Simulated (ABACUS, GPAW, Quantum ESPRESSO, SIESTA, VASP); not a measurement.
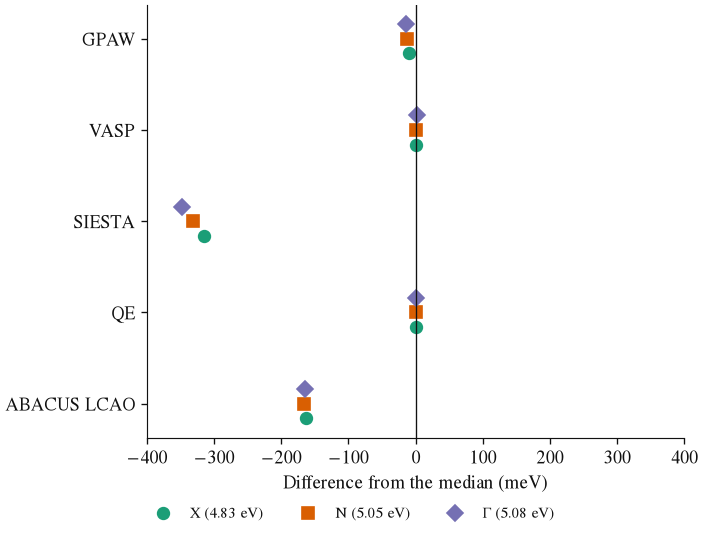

Lowest conduction level at each named k point, counted from the valence-band top at Γ, for ZrSiO₄, space group P1, 12 atoms in the cell, atoms moved at random, drawn with an rms of 0.05 Å; a = 5.55 Å, b = 5.55 Å, c = 5.55 Å, α = 106.90°, β = 106.90°, γ = 114.74°. Five programs ran PBE (no spin polarisation, no spin-orbit coupling) on the same cell and 6×6×6 k mesh. The plot shows each result less the median of the plane-wave runs, which the legend gives. In reduced coordinates of the cell that was run, X is (0, 0, 0.5) and N is (0, 0.5, 0). The cell is at 7 GPa in Quantum ESPRESSO.

How well do the programs agree?

Answer. The plane-wave programs (Quantum ESPRESSO, GPAW and VASP) agree within 17 meV at these points. SIESTA departs by up to −348 meV (at Γ) and ABACUS LCAO departs by up to −166 meV (at N).

```csv
program,kind,valence electrons,X (eV),N (eV),Γ (eV)
ABACUS LCAO,local basis,80,4.664,4.881,4.917
Quantum ESPRESSO,plane waves,80,4.827,5.047,5.082
SIESTA,local basis,80,4.511,4.716,4.734
VASP,plane waves,80,4.827,5.048,5.085
GPAW,plane waves,80,4.817,5.034,5.068
```

Settings. PseudoDojo NC SR 0.4.1 PBE standard, DZP LCAO (the cutoffs set its grid) basis, Fermi-Dirac smearing of 0.05 eV (ABACUS 3.10.1). SSSP 1.3 efficiency PBE, 748 eV cutoff, Fermi-Dirac smearing of 0.05 eV (Quantum ESPRESSO). PseudoDojo 0.4 standard (PBE files), DZP (energy shift 0.002 Ry) basis, Fermi-Dirac smearing of 0.05 eV (SIESTA 5.4.2). VASP PAW PBE potentials, release 64 (Zr_sv, Si, O), 520 eV cutoff, Fermi-Dirac smearing of 0.05 eV (VASP 6.6.1). GPAW PAW data sets (gpaw-data 1.2.1), 800 eV cutoff, Fermi-Dirac smearing of 0.05 eV (GPAW 26.7.0).

LDA, GGA and most meta-GGA functionals understate gaps. SIESTA and ABACUS LCAO: the basis of atomic orbitals isn't converged, which shifts gaps and empty levels. ABACUS LCAO: the atomic orbitals were generated for these runs and aren't a published set.

Wall-clock times with 12 atoms in the input: PBE single point in Quantum ESPRESSO, 9.2 min on 2 MPI ranks. The hosts were shared with other jobs. The version of Quantum ESPRESSO was 7.5.
